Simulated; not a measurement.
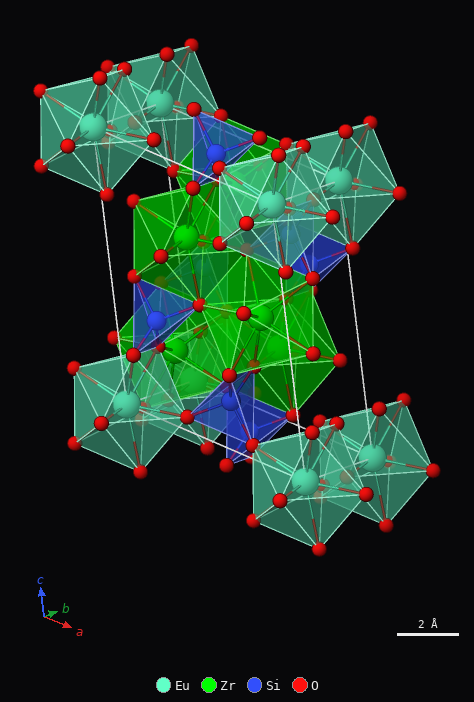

Fig. 1: The structure as given in the input (polyhedral view of the cell of the calculation, seen slightly off an axis; polyhedra are completed across the faces of the cell). An atom can appear more than once, as a periodic image.

# Run report: EuZr₅Si₆O₂₄, single-point calculation (part 1 of 3)

- system: EuZr₅Si₆O₂₄ (defect cell, 36 atoms in the cell)
- method: DFT PBE+U, scalar-relativistic, plane waves, PAW, Ueff = 6 eV on Eu f, spin-polarised

The structure derives from a Materials Project entry. It belongs to a series of runs on one base structure; here: search for the state of the open shells. Figures and captions count atoms from 1; the log counts them from 0 in places.

**Input**
```yaml
crystal:
  lattice:
    - [0.0, 6.6775195634, 0.0]
    - [6.6775195634, 0.0, 0.0]
    - [-3.3387597817, -3.3387597817, -9.0352120658]
  atoms:
    - { symbol: Eu, position: [0.0, 0.0, 0.0], spin: 6.0 }
    - { symbol: Zr, position: [0.6666666667, 0.6666666667, 0.3333333333] }
    - { symbol: Zr, position: [0.3333333333, 0.3333333333, 0.6666666667] }
    - { symbol: Zr, position: [0.75, 0.25, 0.5] }
    - { symbol: Zr, position: [0.4166666667, 0.9166666667, 0.8333333333] }
    - { symbol: Zr, position: [0.0833333333, 0.5833333333, 0.1666666667] }
    - { symbol: Si, position: [0.1666666667, 0.1666666667, 0.3333333333] }
    - { symbol: Si, position: [0.8333333333, 0.8333333333, 0.6666666667] }
    - { symbol: Si, position: [0.5, 0.5, 1.0] }
    - { symbol: Si, position: [0.25, 0.75, 0.5] }
    - { symbol: Si, position: [0.9166666667, 0.4166666667, 0.8333333333] }
    - { symbol: Si, position: [0.5833333333, 0.0833333333, 0.1666666667] }
    - { symbol: O, position: [0.7096850859, 0.8934449824, 0.7868899647] }
    - { symbol: O, position: [0.3763517526, 0.560111649, 0.120223298] }
    - { symbol: O, position: [0.0430184192, 0.2267783157, 0.4535566314] }
    - { symbol: O, position: [0.310111649, 0.9938715455, 0.620223298] }
    - { symbol: O, position: [0.9767783157, 0.6605382121, 0.9535566314] }
    - { symbol: O, position: [0.6434449824, 0.3272048788, 0.2868899647] }
    - { symbol: O, position: [0.310111649, 0.6263517526, 0.620223298] }
    - { symbol: O, position: [0.9767783157, 0.2930184192, 0.9535566314] }
    - { symbol: O, position: [0.6434449824, 0.9596850859, 0.2868899647] }
    - { symbol: O, position: [0.4105382121, 0.2267783157, 0.4535566314] }
    - { symbol: O, position: [0.0772048788, 0.8934449824, 0.7868899647] }
    - { symbol: O, position: [0.7438715455, 0.560111649, 0.120223298] }
    - { symbol: O, position: [0.7732216843, 0.5894617879, 0.5464433686] }
    - { symbol: O, position: [0.439888351, 0.2561284545, 0.879776702] }
    - { symbol: O, position: [0.1065550176, 0.9227951212, 0.2131100353] }
    - { symbol: O, position: [0.3736482474, 0.689888351, 0.379776702] }
    - { symbol: O, position: [0.0403149141, 0.3565550176, 0.7131100353] }
    - { symbol: O, position: [0.7069815808, 0.0232216843, 0.0464433686] }
    - { symbol: O, position: [0.0061284545, 0.689888351, 0.379776702] }
    - { symbol: O, position: [0.6727951212, 0.3565550176, 0.7131100353] }
    - { symbol: O, position: [0.3394617879, 0.0232216843, 0.0464433686] }
    - { symbol: O, position: [0.1065550176, 0.2903149141, 0.2131100353] }
    - { symbol: O, position: [0.7732216843, 0.9569815808, 0.5464433686] }
    - { symbol: O, position: [0.439888351, 0.6236482474, 0.879776702] }
  host:
    lattice:
      - [-3.3387597817, 3.3387597817, 3.0117373553]
      - [3.3387597817, -3.3387597817, 3.0117373553]
      - [3.3387597817, 3.3387597817, -3.0117373553]
    atoms:
      - { symbol: Zr, position: [0.0, 0.0, 0.0] }
      - { symbol: Zr, position: [0.75, 0.25, 0.5] }
      - { symbol: Si, position: [0.5, 0.5, 0.0] }
      - { symbol: Si, position: [0.25, 0.75, 0.5] }
      - { symbol: O, position: [0.1359051565, 0.3196650529, 0.8162401035] }
      - { symbol: O, position: [0.0696650529, 0.7534249494, 0.6837598965] }
      - { symbol: O, position: [0.0696650529, 0.3859051565, 0.3162401035] }
      - { symbol: O, position: [0.5034249494, 0.3196650529, 0.1837598965] }
      - { symbol: O, position: [0.6803349471, 0.4965750506, 0.8162401035] }
      - { symbol: O, position: [0.6140948435, 0.9303349471, 0.6837598965] }
      - { symbol: O, position: [0.2465750506, 0.9303349471, 0.3162401035] }
      - { symbol: O, position: [0.6803349471, 0.8640948435, 0.1837598965] }
basis:
  ecutwfc: 420
  xc_grid: 2
kpoints:
  mp_grid: { grid: [1, 1, 1], shift: [0.0, 0.0, 0.0] }
hamiltonian:
  xc: pbe
  hubbard: { sites: [{ species: Eu, l: f, u_eff: 6.0 }] }
scf:
  occupations: { method: gaussian, width: 0.02 }
output:
  forces: true
  stress: false
  eigenvalues: true
  populations: true
  hubbard: { sites: [{ species: Eu, l: f }] }
magnetization:
  spin_polarized: true
```

Hardware: 8 threads of Arm Neoverse V1, 24 GiB of memory available, shared host.

Launch command:
```bash
dft run input.yaml --threads 8 --pin off --max-ram 16384MiB --backend cpu --events-out ev --progress --plain --runs-dir out
```

**Output**
```
Warning: where an SCF of this run starts from atoms to list the orders of its open shells, Eu (site 0, from 0) starts with 6.32 μB on its 4f shell, in the place of the 6.00 μB that the deck gives it: an open f shell starts with all that it can hold by Hund's first rule. To start from spheres of the given moment, type scf.initial_density.shell_occupations: []
Eu: projections on atomic orbitals take those of the free atom [Kr 4d10] 4f7 5s2 5p6 5d0 6s2, of charge +0.00 (hamiltonian.pseudopotentials.projection_atoms); the dataset's partial waves leave at most 1.0e-3 of an orbital's norm unspanned inside its sphere
Zr: projections on atomic orbitals take those of the free atom [Ar 3d10] 4s2 4p6 4d2 5s2, of charge +0.00 (hamiltonian.pseudopotentials.projection_atoms); the dataset's partial waves leave at most 4.4e-6 of an orbital's norm unspanned inside its sphere
Si: projections on atomic orbitals take those of the free atom [Ne] 3s2 3p2, of charge +0.00 (hamiltonian.pseudopotentials.projection_atoms); the dataset's partial waves leave at most 6.1e-8 of an orbital's norm unspanned inside its sphere
O: projections on atomic orbitals take those of the free atom [He] 2s2 2p4, of charge +0.00 (hamiltonian.pseudopotentials.projection_atoms); the dataset's partial waves leave at most 1.9e-8 of an orbital's norm unspanned inside its sphere
Engine: dft, aarch64-unknown-linux-gnu
Pseudopotentials: kind: paw
Pseudopotential: Eu, paw, valence charge 17, recommended cutoff 420 eV (normal), Eu.paw
Pseudopotential: Zr, paw, valence charge 12, recommended cutoff 420 eV (normal), Zr.paw
Pseudopotential: Si, paw, valence charge 4, recommended cutoff 420 eV (normal), Si.paw
Pseudopotential: O, paw, valence charge 6, recommended cutoff 420 eV (normal), O.paw
Functional definition: PBE
  parameter kappa = 0.804
  parameter beta = 0.06672455060314922
  exchange = pbe_x(kappa = kappa, mu = beta*pi^2/3)
  correlation = pbe_c(beta = beta)
Crystal: 36 atoms, lattice volume = 402.873 Å³
Basis set: ecut = 420 eV, 7831 PW (Γ), exchange–correlation on 90×90×144 points (8 copies of the dense FFT grid, shifted against one another)
Bands: 162, of which v1, the nominal top of the filled ones, is band 123 counted from 1 (122 counted from 0)
Symmetry: 8 space group operations
Space group: I-4m2 (ITA 119), of the structure as read, at distance tolerance 7.4e-5 Å
Magnetic group: BNS 119.315 (UNI 975), of the structure as read, at distance tolerance 7.4e-5 Å
k-points: 1
Non-local potential: Eu, projectors of the file, l = 0: 3, l = 1: 2, l = 2: 2, l = 3: 3
Non-local potential: Zr, projectors of the file, l = 0: 3, l = 1: 2, l = 2: 2, l = 3: 2
Non-local potential: Si, projectors of the file, l = 0: 2, l = 1: 2, l = 2: 2
Non-local potential: O, projectors of the file, l = 0: 2, l = 1: 2, l = 2: 1
PAW form: soft (Blöchl's): semilocal exchange-correlation on the pseudo side does not see the compensation charge
PAW one-centre angular grid: Eu, 590 points (default); XC on 64 Gauss nodes
PAW one-centre angular grid: Zr, 590 points (default); XC on 64 Gauss nodes
PAW one-centre angular grid: Si, 110 points (default); XC on 64 Gauss nodes
PAW one-centre angular grid: O, 110 points (default); XC on 64 Gauss nodes
Initial density: superposition of atomic densities (chi_scale 0.1, normalization cell, long waves kept (reshape's long-wave potential 0.60 eV rms))
Starting moments: Σ|m| = 6 μB on 1 of 36 sites
Initial wavefunctions: pseudopotential atomic-orbital guess
Functional: x = pbe(κ = 0.804, μ = 0.2195149727645171), c = pbe(β = 0.06672455060314922)
```
